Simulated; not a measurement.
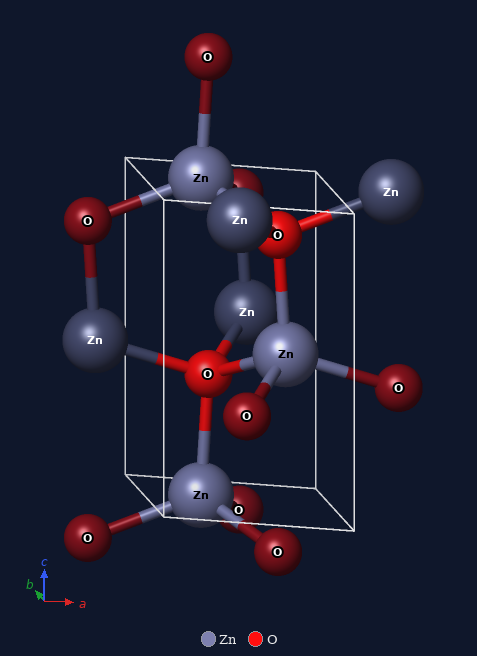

Ball-and-stick drawing of the structure, looking slightly off an axis. The frame is the unit cell; atoms at its boundary are shown with their periodic copies. Every bond is drawn to its end, so some atoms lie outside the box, in fainter colours.

ZnO, a = 3.28 Å, b = 3.28 Å, c = 5.29 Å, α = 90.00°, β = 90.00°, γ = 120.00°.

Method used: DFT PBE, scalar-relativistic, plane waves, PAW. It ran with a cutoff energy of 420 eV, a 12×12×6 sampling of the Brillouin zone, Gaussian smearing of 0.05 eV, no spin polarisation.

Does it come out as a metal, or with a gap?

Answer. A semiconductor at this level, with a gap of 0.74 eV on the k-mesh (the true edges may lie between mesh points, so the gap can be somewhat smaller).

How far is the cell from zero pressure?

Answer. The computed pressure is -0.1 GPa, close to zero.

The starting point was a measured structure from the Crystallography Open Database. The cell was then strained or its atoms displaced on purpose. The program was used for an electronic-structure calculation on it.

Time and hardware: the PBE single point behind this (4 atoms in its input) needed 16 s on 2 threads of Arm Neoverse V1, with a peak memory of 0.56 GiB. Command: `dft run input.yaml --threads 2 --pin off --max-ram 5120MiB --backend cpu --events-out ev --progress --plain --runs-dir out`. The host was shared with other jobs. The program was a development build.
